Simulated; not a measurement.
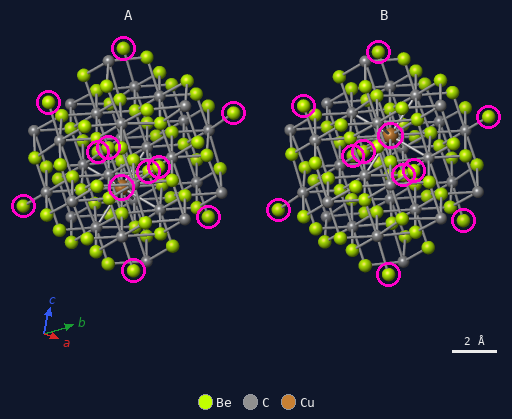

The two relaxed end points of a path for a defect cell of composition Be₁₆CuC₈ (25 atoms in the cell). The picture is a ball-and-stick view of the atoms within 5.1 Å of the middle of the path, seen slightly off an axis. The atoms that move most are ringed. Bonds to atoms that aren't drawn are left out.

Theory: DFT PBE, scalar-relativistic, plane waves, PAW.

Set-up: plane-wave cutoff 420 eV; k-point mesh 3 × 3 × 3; Gaussian smearing 0.02 eV; 5 movable images; climbing image.

Start:
```
Be C Cu
1.0
     0.00000    4.32840   -4.32840
     4.32840    4.32840    0.00000
     4.32840    0.00000   -4.32840
Be C Cu
16 8 1
Direct
  0.12859 0.12858 0.12851
  0.12859 0.61433 0.12851
  0.61434 0.12858 0.12851
  0.61593 0.61591 0.15226
  0.12862 0.12862 0.61415
  0.15219 0.61598 0.61586
  0.61599 0.15219 0.61585
  0.61599 0.61597 0.61584
  0.37146 0.37146 0.37136
  0.37146 0.88574 0.37136
  0.88575 0.37145 0.37135
  0.88406 0.88405 0.34785
  0.37146 0.37146 0.88563
  0.34777 0.88414 0.88397
  0.88414 0.34777 0.88396
  0.88414 0.88413 0.88396
  0.49588 0.49588 0.00409
  0.49588 0.00416 0.00409
  0.00416 0.49588 0.00409
  0.00000 0.00000 0.00000
  0.50000 0.50000 0.50000
  0.49588 0.00416 0.49580
  0.00417 0.49587 0.49580
  0.00417 0.00417 0.49580
  0.74993 0.74995 0.75016
```

End:
```
CELL_PARAMETERS angstrom
0.00000 4.32840 -4.32840
4.32840 4.32840 0.00000
4.32840 0.00000 -4.32840
ATOMIC_POSITIONS crystal
Be 0.12862 0.12862 0.11415
Be 0.15219 0.61598 0.11586
Be 0.61599 0.15219 0.11585
Be 0.61599 0.61597 0.11584
Be 0.12859 0.12858 0.62851
Be 0.12859 0.61433 0.62851
Be 0.61434 0.12858 0.62851
Be 0.61593 0.61591 0.65226
Be 0.37146 0.37146 0.38563
Be 0.34777 0.88414 0.38397
Be 0.88414 0.34777 0.38396
Be 0.88414 0.88413 0.38396
Be 0.37146 0.37146 0.87136
Be 0.37146 0.88574 0.87136
Be 0.88575 0.37145 0.87135
Be 0.88406 0.88405 0.84785
C 0.50000 0.50000 0.00000
C 0.49588 0.00416 0.99580
C 0.00417 0.49587 0.99580
C 0.00417 0.00417 0.99580
C 0.49588 0.49588 0.50409
C 0.49588 0.00416 0.50409
C 0.00416 0.49588 0.50409
C 0.00000 0.00000 0.50000
Cu 0.74993 0.74995 0.25016
```

**Predict the minimum-energy path and its barrier.**

The barrier is about 3.06 eV in both directions, with image 3 at the top; the ends have the same energy. The Cu atom travels furthest, 3.06 Å from end to end, along +c, on a straight line. At the highest image its nearest neighbour (Be) is 1.75 Å away, against 2.01 Å at the start, and the surrounding atoms stand up to 0.59 Å off the mean of their end positions. The band converged in 8 iterations. The largest component of the band force went from 45 to 0.019 eV/Å. The climbing image converged on the top of the path. Its curvatures weren't checked.

Energies of the converged images:

```json
{"image": "0", "path (Å)": "0.00", "E (eV)": "0.000"}
{"image": "1", "path (Å)": "0.64", "E (eV)": "0.422"}
{"image": "2", "path (Å)": "1.29", "E (eV)": "1.926"}
{"image": "3", "path (Å)": "1.93", "E (eV)": "3.059"}
{"image": "4", "path (Å)": "2.58", "E (eV)": "1.924"}
{"image": "5", "path (Å)": "3.22", "E (eV)": "0.420"}
{"image": "6", "path (Å)": "3.87", "E (eV)": "0.000"}
```

The geometry at the top of the path:

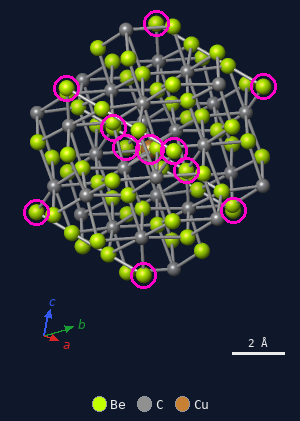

Limits of the set-up: the periodic images lie only 6.1 Å apart, so the values are limited by the cell's size.

Cost: 5.3 min on 4 threads of Arm Neoverse V1 (shared host), peak memory 1.3 GiB.
